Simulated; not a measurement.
**Two runs on Mg**

System: Mg (1 atom in the cell).
Method of run A: DFT PBEsol, scalar-relativistic, plane waves, PAW, no spin polarisation.

The structure derives from a Materials Project entry. Text and figures count atoms from 1; the logs count them from 0 in places.

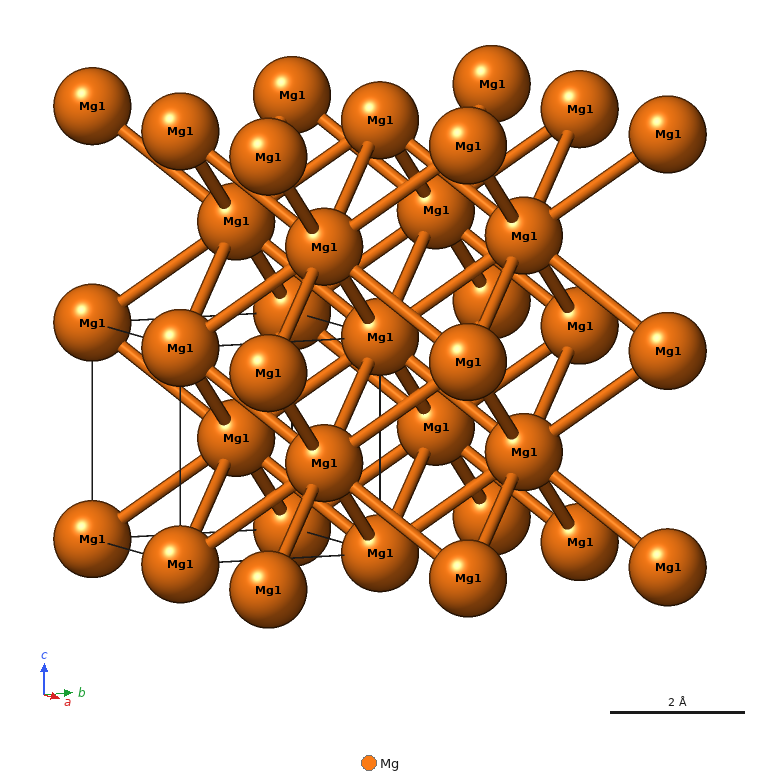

**Figure 1.** The structure (ball-and-stick view of the cell 2 times as large as that of the calculation, set on its symmetry axes, repeated 2 × 2 × 2, seen slightly off an axis; atoms are numbered from 1 in the order of the input).

**Input, run A**
```yaml
crystal:
  lattice:
    - [-1.6360828613, 1.6360828613, 1.6360828613]
    - [1.6360828613, -1.6360828613, 1.6360828613]
    - [1.6360828613, 1.6360828613, -1.6360828613]
  atoms:
    - { symbol: Mg, position: [0.0, 0.0, 0.0] }
basis:
  ecutwfc: 420
kpoints:
  mp_grid: { grid: [24, 24, 24] }
hamiltonian:
  xc: pbesol
scf:
  occupations: { method: gaussian, width: 0.15 }
output:
  forces: true
  stress: true
  eigenvalues: true
```

Hardware: 1 thread of an Arm (aarch64) CPU, shared host.

**Output, shortened to warnings, some set-up lines, iterations and results (run A)**
```
Basis set: ecut = 420 eV, 321 PW (Γ), exchange–correlation on 40×40×40 points (8 copies of the dense FFT grid, shifted against one another)
Symmetry: 48 space group operations
k-points: 413 of 13824
Initial density: superposition of atomic densities (neutral atoms: chi_scale 0, normalization atom), corrected by the library's trained network
[...]
SCF iter   1: F=—  HF=-1911.838458 eV  |F-HF|=—  |Δ(HF+E_count)|=         —  Δρ=2.62e-3  dr2=4.52e-4  ethr=1.77e-3  ⟨swp⟩=5.0  Hψ=25450  notcnv=0
SCF iter   2: F=—  HF=-1911.837759 eV  |F-HF|=—  |Δ(HF+E_count)|=   6.99e-4  Δρ=6.87e-4  dr2=3.01e-5  ethr=4.52e-6  ⟨swp⟩=2.4  Hψ=9072  notcnv=0
SCF iter   3: F=—  HF=-1911.837717 eV  |F-HF|=—  |Δ(HF+E_count)|=   4.23e-5  Δρ=1.00e-4  dr2=7.23e-7  ethr=3.01e-7  ⟨swp⟩=2.0  Hψ=5759  notcnv=0  defer=3
SCF iter   4: F=—  HF=-1911.837717 eV  |F-HF|=—  |Δ(HF+E_count)|=   5.81e-7  Δρ=3.20e-5  dr2=5.72e-8  ethr=7.23e-9  ⟨swp⟩=2.0  Hψ=5360  notcnv=0  defer=3
SCF iter   5: F=-1911.837717 eV  HF=-1911.837717 eV  |F-HF|=2.60e-9  |Δ(HF+E_count)|=   9.04e-8  Δρ=4.75e-6  dr2=1.09e-9  ethr=5.72e-10  ⟨swp⟩=2.0  Hψ=5761  notcnv=0  defer=3
SCF iter   6: F=-1911.837717 eV  HF=-1911.837717 eV  |F-HF|=3.68e-11  |Δ(HF+E_count)|=   1.65e-9  Δρ=5.14e-7  dr2=1.42e-11  ethr=1.09e-11  ⟨swp⟩=1.1  Hψ=11363  notcnv=0
SCF 1 converged in 6 iterations: F = -1911.837717 eV  dr2 = 1.42e-11
SCF converged after 6 iterations
Free energy (F): -1911.837717 eV
Harris-Foulkes:  -1911.837717 eV  (|F-HF|=3.68e-11)
Internal energy: -1911.834194 eV  (E = F + TS)
E sigma→0 (E₀):  -1911.835955 eV
Entropy (-TS):   -0.003523 eV (-3.523 meV/atom)
Fermi energy:    8.152286 eV
--- Per-component energies (eV) ---
  E_band       = -329.675980
  E_kinetic    = 76.924855
  E_local      = -1509.592627  (includes V_loc(G=0)·N_el)
  E_nonlocal   = 96.436221
  E_hartree    = 534.932688
  E_xc         = -29.341474
  E_vxc        = -38.079366  (∫ρ·V_xc dr)
  E_paw        = -280.503674  (= ΣΔE_a)
  E_vpaw       = -25.230597  (= ΣTr[D̂ρ^β])
  E_aug_tail   = -0.000002  (compensation charges beyond the density's cutoff)
  E_ewald      = -800.749044
  E_core_change = 0.058862  (= ΣΔE_core)
  E_smearing   = -0.003523  (= −TS)
  E_closure    = -0.000000  (closes the sum)
  Σ components = -1911.837717   (vs F -1911.837717, Δ=0.00e0)
--- Forces (eV/Å), atoms counted from 1 ---
  atom   1  Mg     0.00000000     0.00000000     0.00000000
  max |Σ_I F_I| component: 2.04e-32 eV/Å
--- Stress (GPa, compression-positive) ---
       14.884113       0.000000       0.000000
        0.000000      14.884113       0.000000
        0.000000       0.000000      14.884113
  P = ⅓ Tr σ = 14.8841 GPa (148.841 kbar)
```

The input of run B differs as follows (lines with − go, lines with + come):
```diff
-    - [-1.6360828613, 1.6360828613, 1.6360828613]
-    - [1.6360828613, -1.6360828613, 1.6360828613]
-    - [1.6360828613, 1.6360828613, -1.6360828613]
+    - [-1.7072168988, 1.7072168988, 1.7072168988]
+    - [1.7072168988, -1.7072168988, 1.7072168988]
+    - [1.7072168988, 1.7072168988, -1.7072168988]
```

Predict how the results change.

With the same functional and potentials, run B lies 146.6 meV per atom lower. The pressure goes from 14.88 to 5.66 GPa. The volume per atom goes from 17.52 to 19.90 Å³. The number of SCF iterations is the same. The plane waves at Γ go from 321 to 381.

**Output, shortened to warnings, some set-up lines, iterations and results (run B)**
```
Basis set: ecut = 420 eV, 381 PW (Γ), exchange–correlation on 40×40×40 points (8 copies of the dense FFT grid, shifted against one another)
Symmetry: 48 space group operations
k-points: 413 of 13824
Initial density: superposition of atomic densities (neutral atoms: chi_scale 0, normalization atom), corrected by the library's trained network
[...]
SCF iter   1: F=—  HF=-1911.984932 eV  |F-HF|=—  |Δ(HF+E_count)|=         —  Δρ=2.18e-3  dr2=3.75e-4  ethr=1.77e-3  ⟨swp⟩=5.1  Hψ=25550  notcnv=0
SCF iter   2: F=—  HF=-1911.984363 eV  |F-HF|=—  |Δ(HF+E_count)|=   5.70e-4  Δρ=6.65e-4  dr2=3.32e-5  ethr=3.75e-6  ⟨swp⟩=2.4  Hψ=9031  notcnv=0
SCF iter   3: F=—  HF=-1911.984321 eV  |F-HF|=—  |Δ(HF+E_count)|=   4.10e-5  Δρ=1.17e-4  dr2=9.77e-7  ethr=3.32e-7  ⟨swp⟩=2.0  Hψ=5762  notcnv=0  defer=2
SCF iter   4: F=—  HF=-1911.984322 eV  |F-HF|=—  |Δ(HF+E_count)|=   1.84e-8  Δρ=5.08e-5  dr2=1.60e-7  ethr=9.77e-9  ⟨swp⟩=2.0  Hψ=5747  notcnv=0  defer=2
SCF iter   5: F=-1911.984321 eV  HF=-1911.984321 eV  |F-HF|=7.03e-8  |Δ(HF+E_count)|=   2.06e-7  Δρ=2.17e-5  dr2=2.84e-8  ethr=1.60e-9  ⟨swp⟩=2.0  Hψ=5352  notcnv=0  defer=2
SCF iter   6: F=-1911.984321 eV  HF=-1911.984321 eV  |F-HF|=1.48e-9  |Δ(HF+E_count)|=   4.33e-8  Δρ=3.18e-6  dr2=5.76e-10  ethr=2.84e-10  ⟨swp⟩=2.3  Hψ=14729  notcnv=0
SCF 1 converged in 6 iterations: F = -1911.984321 eV  dr2 = 5.76e-10
SCF converged after 6 iterations
Free energy (F): -1911.984321 eV
Harris-Foulkes:  -1911.984321 eV  (|F-HF|=1.48e-9)
Internal energy: -1911.980427 eV  (E = F + TS)
E sigma→0 (E₀):  -1911.982374 eV
Entropy (-TS):   -0.003894 eV (-3.894 meV/atom)
Fermi energy:    6.883781 eV
--- Per-component energies (eV) ---
  E_band       = -342.947192
  E_kinetic    = 75.861223
  E_local      = -1562.712820  (includes V_loc(G=0)·N_el)
  E_nonlocal   = 96.392877
  E_hartree    = 555.466070
  E_xc         = -28.724081
  E_vxc        = -37.258457  (∫ρ·V_xc dr)
  E_paw        = -280.938056  (= ΣΔE_a)
  E_vpaw       = -26.163039  (= ΣTr[D̂ρ^β])
  E_aug_tail   = -0.000002  (compensation charges beyond the density's cutoff)
  E_ewald      = -767.384501
  E_core_change = 0.058862  (= ΣΔE_core)
  E_smearing   = -0.003894  (= −TS)
  E_closure    = 0.000000  (closes the sum)
  Σ components = -1911.984321   (vs F -1911.984321, Δ=0.00e0)
--- Forces (eV/Å), atoms counted from 1 ---
  atom   1  Mg     0.00000000     0.00000000     0.00000000
  max |Σ_I F_I| component: 1.95e-32 eV/Å
--- Stress (GPa, compression-positive) ---
        5.660034       0.000000       0.000000
        0.000000       5.660034      -0.000000
       -0.000000      -0.000000       5.660034
  P = ⅓ Tr σ = 5.6600 GPa (56.600 kbar)
```

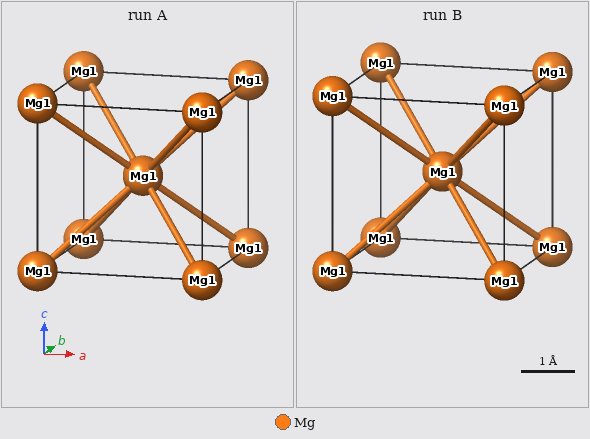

**Figure 2.** The two input geometries at one scale (ball-and-stick view of the cell 2 times as large as that of the calculation, set on its symmetry axes, seen slightly off an axis). No atom moves by more than 0.005 Å relative to the cell. The volume changes by +13.6 %, with a = b = c 3.272 → 3.414 Å (+4.3 %). Among the contacts that change: Mg1–Mg1 2.834 → 2.957 Å.

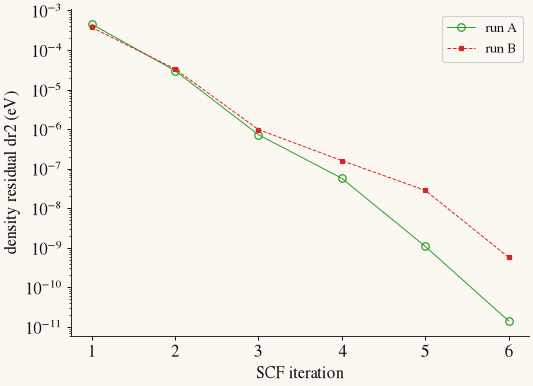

**Figure 3.** Convergence of the two runs: density residual dr2 against the SCF iteration. Run A takes 6 iterations in all, and run B takes 6.

**The two runs side by side**

| quantity | run A | run B |
| --- | --- | --- |
| outcome | converged | converged |
| free energy per atom (eV) | −1911.8377 | −1911.9843 |
| energy per atom, smearing taken to zero (eV) | −1911.8360 | −1911.9824 |
| gap on the mesh (eV) | 0.00 | 0.00 |
| pressure (GPa) | 14.88 | 5.66 |
| volume per atom (Å³) | 17.52 | 19.90 |
| largest force (eV/Å) | 0.000 | 0.000 |
| SCF iterations | 6 | 6 |
| irreducible k-points | 413 | 413 |
| plane waves at Γ | 321 | 381 |
| wall time (shared host) | 3.6 s | 4.7 s |

For run A: The cell is under a pressure of 14.9 GPa at this level, so it is not at its volume of zero pressure. For run B: The cell is under a pressure of 5.7 GPa at this level, so it is not at its volume of zero pressure.
